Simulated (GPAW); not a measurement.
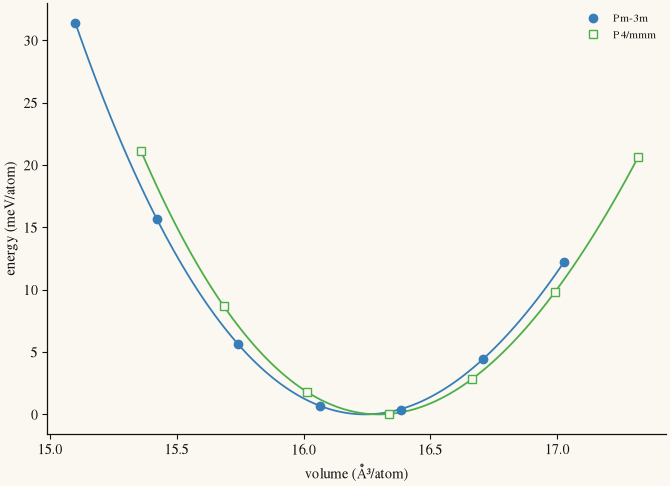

The picture above shows the energy against volume, with one curve for each structure, for TiAl. Each energy curve has its own zero, so the curves don't rank the structures.

How it was computed, with GPAW 26.7.0: PAW DFT in plane waves, on a grid or in atomic orbitals, no spin polarisation; energies at scaled volumes of the given cell, shape and fractions fixed, counted from the fit's minimum, third-order Birch-Murnaghan fit. Level: PBE.

- occupations: Fermi–Dirac
- smearing width: 0.05 eV
- potentials: GPAW PAW data sets (gpaw data 1.2.1)
- wave cutoff: 600 eV

Settings that differ: Pm-3m: k mesh 8×8×8; P4/mmm: k mesh 9×9×7.

Tabulate the plotted points.

Pm-3m:
```tsv
volume (Å³/atom)	energy (meV/atom)
15.10	31.41
15.42	15.65
15.74	5.63
16.06	0.70
16.39	0.39
16.71	4.45
17.03	12.24
```

P4/mmm:
```tsv
volume (Å³/atom)	energy (meV/atom)
15.36	21.17
15.68	8.69
16.01	1.83
16.34	0.04
16.67	2.85
16.99	9.86
17.32	20.63
```

Cost: of two timed runs behind this (PBE equation of state; inputs of 2 atoms), the shorter needed 71 s of wall time and the longer 2.2 min, on one thread of Arm Neoverse V1. The hosts were shared with other jobs, which can slow a run.
